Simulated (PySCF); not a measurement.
Electronic-structure run, with input and output: NaH

System: NaH (Fm-3m, 2 atoms in the cell).
Method: Kohn-Sham DFT of a periodic cell in Gaussian orbitals, PBE, TZV2P-MOLOPT-GGA/GTH-GGA (UZH), no spin polarisation (PySCF 2.14.0).

The structure derives from an entry of the Crystallography Open Database.

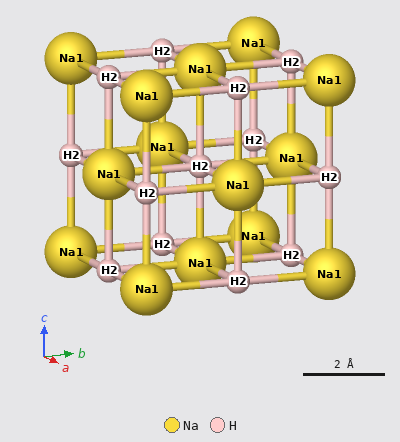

Figure 1. The structure as given in the input (ball-and-stick view of the cell 4 times as large as that of the calculation, set on its symmetry axes, seen slightly off an axis; atoms are numbered from 1 in the order of the input).

Key numbers

| quantity | value |
| --- | --- |
| outcome | converged |
| space group (tolerance 0.01 Å) | Fm-3m (225) |
| electrons treated | 10 |
| free energy | −1320.0154 eV |
| total energy | −1320.0154 eV |
| Fermi energy | 2.455 eV |
| gap on the k-point mesh | 4.31 eV |
| gap on the band path | 4.14 eV |
| hardware | 2 threads of Arm Neoverse V2, 24 GiB of memory available, shared host |
| wall time | 82 s (CPU time 2.7 min) |
| peak memory | 0.75 GiB |

Points of doubt noted for this run: coarse mesh; density mesh low for hard elements. The k-point mesh may be coarse for a cell of this size, so the results may not be converged.

Input file
```python
import json
import numpy as np
from pyscf.pbc import gto, scf, dft, df

cell = gto.Cell()
cell.a = '''
  0.0000000000    2.4400000000    2.4400000000
  2.4400000000    0.0000000000    2.4400000000
  2.4400000000    2.4400000000    0.0000000000'''
cell.atom = '''
Na   0.0000000000    0.0000000000    0.0000000000
H    2.4400000000    2.4400000000    2.4400000000'''
cell.unit = 'A'
cell.basis = {'H': 'TZV2P-MOLOPT-GGA-GTH-q1', 'Na': 'TZV2P-MOLOPT-GGA-GTH-q9'}
cell.pseudo = {'H': 'GTH-GGA-q1', 'Na': 'GTH-GGA-q9'}
cell.ke_cutoff = 200  # hartree
cell.exp_to_discard = 0.05
cell.precision = 1e-08
cell.space_group_symmetry = True
cell.symmorphic = False
cell.max_memory = 4900  # MB
cell.verbose = 4
cell.build()

res = {}
kpts = cell.make_kpts([2, 2, 2], space_group_symmetry=True, time_reversal_symmetry=True)
cell.space_group_symmetry = False  # the mesh holds the operations; no search on the supercells of the integral code
mf = dft.KRKS(cell, kpts, xc='pbe')
mf = mf.multigrid_numint()
mf = mf.smearing(sigma=0.00183747, method='fermi')  # hartree
mf.conv_tol = 1e-07
mf.max_cycle = 60

mf.kernel()
res.update(converged=bool(mf.converged), e_tot=mf.e_tot, nelec=cell.nelectron, nao=cell.nao, mesh=list(map(int, cell.mesh)), a=cell.lattice_vectors().tolist(), coords=cell.atom_coords().tolist(),
           mo_energy=[np.real(x).tolist() for x in mf.mo_energy], mo_occ=[np.real(x).tolist() for x in mf.mo_occ])
res.update(e_free=mf.e_free, e_zero=mf.e_zero)
res.update(kpts=kpts.kpts_scaled_ibz.tolist(), weights=kpts.weights_ibz.tolist())
res['parts'] = {k: float(np.real(v)) for k, v in mf.scf_summary.items() if np.isscalar(v)}
json.dump(res, open('results.json', 'w'))
if not mf.converged:
    raise SystemExit('SCF not converged')

print('levels (eV)')
for i, kp in enumerate(res['kpts'][:40]):
    print('k %7.4f %7.4f %7.4f  ' % tuple(kp), ' '.join('%.3f' % (x * 27.211386) for x in res['mo_energy'][i][:10]))

mf = mf.to_khf()  # unfold to the whole mesh
kpts = mf.kpts
# Mulliken populations
dm, s = np.asarray(mf.make_rdm1()), np.asarray(mf.get_ovlp())
sites = cell.aoslice_by_atom()[:, 2:]
tot = np.einsum('kij,kji->i', dm, s).real / len(kpts)
res['mulliken'] = [cell.atom_charge(i) - tot[a0:a1].sum() for i, (a0, a1) in enumerate(sites)]
print('Mulliken charges', np.round(res['mulliken'], 5))

scaled = np.array([[0.0, 0.0, 0.0], [0.1, 0.0, 0.1], [0.2, 0.0, 0.2], [0.3, 0.0, 0.3], [0.4, 0.0, 0.4], [0.5, 0.0, 0.5], [0.5, 0.125, 0.625], [0.5, 0.25, 0.75], [0.375, 0.375, 0.75], [0.3125, 0.3125, 0.625], [0.25, 0.25, 0.5], [0.1875, 0.1875, 0.375], [0.125, 0.125, 0.25], [0.0625, 0.0625, 0.125], [0.0, 0.0, 0.0], [0.1, 0.1, 0.1], [0.2, 0.2, 0.2], [0.3, 0.3, 0.3], [0.4, 0.4, 0.4], [0.5, 0.5, 0.5], [0.53125, 0.4375, 0.53125], [0.5625, 0.375, 0.5625], [0.59375, 0.3125, 0.59375], [0.625, 0.25, 0.625], [0.5625, 0.25, 0.6875], [0.5, 0.25, 0.75], [0.5, 0.3, 0.7], [0.5, 0.35, 0.65], [0.5, 0.4, 0.6], [0.5, 0.45, 0.55], [0.5, 0.5, 0.5], [0.475, 0.475, 0.55], [0.45, 0.45, 0.6], [0.425, 0.425, 0.65], [0.4, 0.4, 0.7], [0.375, 0.375, 0.75], [0.625, 0.25, 0.625], [0.583333, 0.166667, 0.583333], [0.541667, 0.083333, 0.541667], [0.5, 0.0, 0.5]])  # GXWKGLUWLK,UX
e_kn = mf.get_bands(cell.get_abs_kpts(scaled))[0]
res.update(band_k=np.asarray(scaled).tolist(), bands=np.asarray(e_kn).real.tolist())
for kp, e in zip(scaled, np.asarray(e_kn).real):
    print('k %7.4f %7.4f %7.4f  ' % tuple(kp), ' '.join('%8.3f' % (x * 27.211386) for x in e[:11]))
res['done'] = True
json.dump(res, open('results.json', 'w'))
```

Run as:
```bash
OMP_NUM_THREADS=2 python -u run.py > log
```

What the program printed
```
Discarded 3 diffused primitive functions, 0 contracted functions

PySCF version 2.14.0

[INPUT] verbose = 4
[INPUT] num. atoms = 2
[INPUT] num. electrons = 10
[INPUT] charge = 0
[INPUT] spin (= nelec alpha-beta = 2S) = 0
[INPUT] symmetry False subgroup None
[INPUT] Mole.unit = A
[INPUT] Symbol           X                Y                Z      unit          X                Y                Z       unit  Magmom
[INPUT]  1 Na     0.000000000000   0.000000000000   0.000000000000 AA    0.000000000000   0.000000000000   0.000000000000 Bohr   0.0
[INPUT]  2 H      2.440000000000   2.440000000000   2.440000000000 AA    4.610931743939   4.610931743939   4.610931743939 Bohr   0.0

nuclear repulsion = -21.4476110237688
number of shells = 6
number of NR pGTOs = 99
number of NR cGTOs = 32
basis = {'H': 'TZV2P-MOLOPT-GGA-GTH-q1', 'Na': 'TZV2P-MOLOPT-GGA-GTH-q9'}
ecp = {}
lattice vectors  a1 [0.000000000, 4.610931744, 4.610931744]
                 a2 [4.610931744, 0.000000000, 4.610931744]
                 a3 [4.610931744, 4.610931744, 0.000000000]
dimension = 3
low_dim_ft_type = None
Cell volume = 196.063
exp_to_discard = 0.05
rcut = 21.681021554591176 (nimgs = [5 5 5])
precision = 1e-08
pseudo = {'H': 'GTH-GGA-q1', 'Na': 'GTH-GGA-q9'}
ke_cutoff = 200
    = [43 43 43] mesh (79507 PWs)
[Cell] Point group symbol:  m-3m
time reversal: False
k-points in IBZ                         weights
  0:  0.000000,  0.000000,  0.000000    1/8
  1:  0.500000,  0.500000,  0.000000    3/8
  2:  0.500000,  0.500000,  0.500000    4/8

******** <class 'pyscf.pbc.scf.smearing.SmearingKsymAdaptedKRKS'> ********
method = SmearingKsymAdaptedKRKS
initial guess = minao
damping factor = 0
level_shift factor = 0
DIIS = <class 'pyscf.scf.diis.CDIIS'>
diis_start_cycle = 1
diis_space = 8
diis_damp = 0
SCF conv_tol = 1e-07
SCF conv_tol_grad = None
SCF max_cycles = 60
direct_scf = True
direct_scf_tol = 1e-13

******** PBC SCF flags ********
N kpts (BZ) = 8
N kpts (IBZ) = 3
Exchange divergence treatment (exxdiv) = ewald
    madelung (= occupied orbital energy shift) = 0.24858652918365018
    Total energy shift due to Ewald probe charge = -1/2 * Nelec*madelung = -1.24293264592
DF object = <pyscf.pbc.df.fft.FFTDF object>
XC functionals = pbe
small_rho_cutoff = 0
Uniform grid, mesh = [43 43 43]
Set gradient conv threshold to 0.000316228
nelec by numeric integration = 9.993084918605986
init E= -49.2513111645323
    sigma = 0.00183747  Optimized mu = 0.0674203943223  entropy = -0
nelec by numeric integration = 9.999999384669906
    Total E(T) = -48.2844761238834  Free energy = -48.2844761238834  E0 = -48.2844761238834
cycle= 1 E= -48.2844761238834  delta_E= 0.967  |g|= 1.74  |ddm|= 2.67
    sigma = 0.00183747  Optimized mu = 0.121989645629  entropy = 5.18886675881e-10
nelec by numeric integration = 9.999999121491852
    Total E(T) = -48.3457834750633  Free energy = -48.3457834750643  E0 = -48.3457834750638
cycle= 2 E= -48.3457834750633  delta_E= -0.0613  |g|= 1.51  |ddm|= 4.07
    sigma = 0.00183747  Optimized mu = 0.0996018956296  entropy = -0
nelec by numeric integration = 9.999999261808002
    Total E(T) = -48.5091548146263  Free energy = -48.5091548146263  E0 = -48.5091548146263
cycle= 3 E= -48.5091548146263  delta_E= -0.163  |g|= 0.0875  |ddm|= 2.62
    sigma = 0.00183747  Optimized mu = 0.0908627101727  entropy = -0
nelec by numeric integration = 9.99999926592236
    Total E(T) = -48.5096598364465  Free energy = -48.5096598364465  E0 = -48.5096598364465
cycle= 4 E= -48.5096598364465  delta_E= -0.000505  |g|= 0.0131  |ddm|= 0.16
    sigma = 0.00183747  Optimized mu = 0.0902974708423  entropy = -0
nelec by numeric integration = 9.99999926604275
    Total E(T) = -48.5096723888867  Free energy = -48.5096723888867  E0 = -48.5096723888867
cycle= 5 E= -48.5096723888867  delta_E= -1.26e-05  |g|= 0.000479  |ddm|= 0.0299
    sigma = 0.00183747  Optimized mu = 0.0902366711163  entropy = -0
nelec by numeric integration = 9.99999926602589
    Total E(T) = -48.5096725762891  Free energy = -48.5096725762891  E0 = -48.5096725762891
cycle= 6 E= -48.5096725762891  delta_E= -1.87e-07  |g|= 1.26e-05  |ddm|= 0.00139
    sigma = 0.00183747  Optimized mu = 0.090237341804  entropy = -0
nelec by numeric integration = 9.999999266026512
    Total E(T) = -48.5096725748161  Free energy = -48.5096725748161  E0 = -48.5096725748161
cycle= 7 E= -48.5096725748161  delta_E= 1.47e-09  |g|= 2.43e-07  |ddm|= 3.59e-05
    sigma = 0.00183747  Optimized mu = 0.0902372842467  entropy = -0
nelec by numeric integration = 9.99999926602649
    Total E(T) = -48.5096725748343  Free energy = -48.5096725748343  E0 = -48.5096725748343
Extra cycle  E= -48.5096725748343  delta_E= -1.82e-11  |g|= 1.19e-07  |ddm|= 8.05e-07
converged SCF energy = -48.5096725748343
levels (eV)
k  0.0000  0.0000  0.0000   -49.901 -21.802 -21.802 -21.794 -2.890 11.895 15.981 15.981 15.985 18.581
k  0.5000  0.5000  0.0000   -49.894 -21.873 -21.830 -21.825 0.530 5.430 10.592 11.735 11.747 12.057
k  0.5000  0.5000  0.5000   -49.895 -21.876 -21.812 -21.812 -0.174 4.843 11.320 16.262 16.263 16.552
Mulliken charges [ 0.82575 -0.82575]
nelec by numeric integration = 9.99999926602649
k  0.0000  0.0000  0.0000    -49.901  -21.802  -21.802  -21.794   -2.890   11.895   15.981   15.981   15.985   18.581   18.615
k  0.1000  0.0000  0.1000    -49.900  -21.809  -21.805  -21.798   -2.662   11.233   14.987   14.991   15.004   19.152   19.443
k  0.2000  0.0000  0.2000    -49.899  -21.828  -21.812  -21.806   -2.014    9.601   13.174   13.639   13.646   16.550   20.703
k  0.3000  0.0000  0.3000    -49.896  -21.850  -21.820  -21.815   -1.050    7.659   11.715   12.605   12.615   14.133   22.938
k  0.4000  0.0000  0.4000    -49.894  -21.867  -21.828  -21.822   -0.005    6.096   10.867   11.959   11.970   12.590   25.014
k  0.5000  0.0000  0.5000    -49.894  -21.873  -21.830  -21.825    0.530    5.430   10.592   11.735   11.747   12.057   25.820
k  0.5000  0.1250  0.6250    -49.894  -21.867  -21.835  -21.827    0.616    5.764    8.581    9.884   14.474   14.772   24.009
k  0.5000  0.2500  0.7500    -49.893  -21.853  -21.848  -21.828    0.706    6.801    6.824    9.226   17.037   18.491   18.514
k  0.3750  0.3750  0.7500    -49.894  -21.861  -21.841  -21.824    0.589    6.109    7.150   12.185   12.490   17.501   23.903
k  0.3125  0.3125  0.6250    -49.894  -21.855  -21.845  -21.818    0.278    6.429    7.000   13.018   13.511   20.180   21.388
k  0.2500  0.2500  0.5000    -49.895  -21.856  -21.831  -21.812   -0.484    6.891    8.275   13.927   14.830   19.323   20.425
k  0.1875  0.1875  0.3750    -49.897  -21.844  -21.818  -21.807   -1.405    8.181    9.950   14.567   16.276   17.824   19.930
k  0.1250  0.1250  0.2500    -49.899  -21.824  -21.807  -21.804   -2.195    9.859   12.048   14.842   16.789   18.032   19.388
k  0.0625  0.0625  0.1250    -49.901  -21.807  -21.803  -21.799   -2.712   11.340   14.431   15.311   16.182   18.738   19.443
k  0.0000  0.0000  0.0000    -49.901  -21.802  -21.802  -21.794   -2.890   11.895   15.981   15.981   15.985   18.581   18.615
k  0.1000  0.1000  0.1000    -49.901  -21.803  -21.803  -21.802   -2.719   11.342   14.431   15.778   15.778   19.129   19.129
k  0.2000  0.2000  0.2000    -49.899  -21.823  -21.806  -21.805   -2.222    9.600   12.826   15.471   15.471   19.169   19.169
k  0.3000  0.3000  0.3000    -49.897  -21.849  -21.809  -21.809   -1.462    7.405   11.938   15.378   15.378   17.995   17.996
k  0.4000  0.4000  0.4000    -49.896  -21.869  -21.811  -21.811   -0.615    5.607   11.467   15.690   15.690   17.114   17.114
k  0.5000  0.5000  0.5000    -49.895  -21.876  -21.812  -21.812   -0.174    4.843   11.320   16.262   16.263   16.552   16.553
k  0.5312  0.4375  0.5312    -49.895  -21.874  -21.817  -21.813   -0.095    4.935   10.546   15.020   15.027   17.877   17.975
k  0.5625  0.3750  0.5625    -49.895  -21.867  -21.829  -21.816    0.121    5.274    9.003   13.734   13.884   19.238   19.700
k  0.5938  0.3125  0.5938    -49.894  -21.857  -21.843  -21.820    0.405    5.868    7.544   12.758   13.034   18.952   21.678
k  0.6250  0.2500  0.6250    -49.894  -21.861  -21.842  -21.824    0.589    6.109    7.149   12.186   12.490   17.501   23.903
k  0.5625  0.2500  0.6875    -49.894  -21.858  -21.843  -21.827    0.639    6.284    7.182   10.102   15.140   17.589   21.099
k  0.5000  0.2500  0.7500    -49.893  -21.853  -21.848  -21.828    0.706    6.801    6.824    9.226   17.037   18.491   18.514
k  0.5000  0.3000  0.7000    -49.894  -21.850  -21.849  -21.827    0.597    6.413    7.124    9.866   16.584   18.348   19.187
k  0.5000  0.3500  0.6500    -49.894  -21.859  -21.839  -21.821    0.346    5.733    8.015   11.235   15.987   18.015   20.426
k  0.5000  0.4000  0.6000    -49.895  -21.868  -21.826  -21.816    0.081    5.206    9.298   12.920   15.606   17.701   20.247
k  0.5000  0.4500  0.5500    -49.895  -21.874  -21.816  -21.813   -0.107    4.921   10.650   14.764   15.611   17.318   18.167
k  0.5000  0.5000  0.5000    -49.895  -21.876  -21.812  -21.812   -0.174    4.843   11.320   16.262   16.263   16.552   16.553
k  0.4750  0.4750  0.5500    -49.895  -21.875  -21.815  -21.813   -0.123    4.900   10.801   15.277   15.302   17.570   17.652
k  0.4500  0.4500  0.6000    -49.895  -21.870  -21.823  -21.815    0.021    5.104    9.644   14.223   14.306   18.779   18.987
k  0.4250  0.4250  0.6500    -49.894  -21.863  -21.834  -21.818    0.233    5.487    8.378   13.298   13.507   19.399   20.453
k  0.4000  0.4000  0.7000    -49.894  -21.857  -21.844  -21.821    0.458    5.996    7.319   12.610   12.901   18.691   22.117
k  0.3750  0.3750  0.7500    -49.894  -21.861  -21.841  -21.824    0.589    6.109    7.150   12.185   12.490   17.501   23.903
k  0.6250  0.2500  0.6250    -49.894  -21.861  -21.842  -21.824    0.589    6.109    7.149   12.186   12.490   17.501   23.903
k  0.5833  0.1667  0.5833    -49.894  -21.867  -21.834  -21.827    0.593    5.725    8.227   11.772   12.067   15.473   24.799
k  0.5417  0.0833  0.5417    -49.894  -21.872  -21.829  -21.827    0.551    5.502    9.597   11.537   11.826   13.521   25.541
k  0.5000  0.0000  0.5000    -49.894  -21.873  -21.830  -21.825    0.530    5.430   10.592   11.735   11.747   12.057   25.820
```
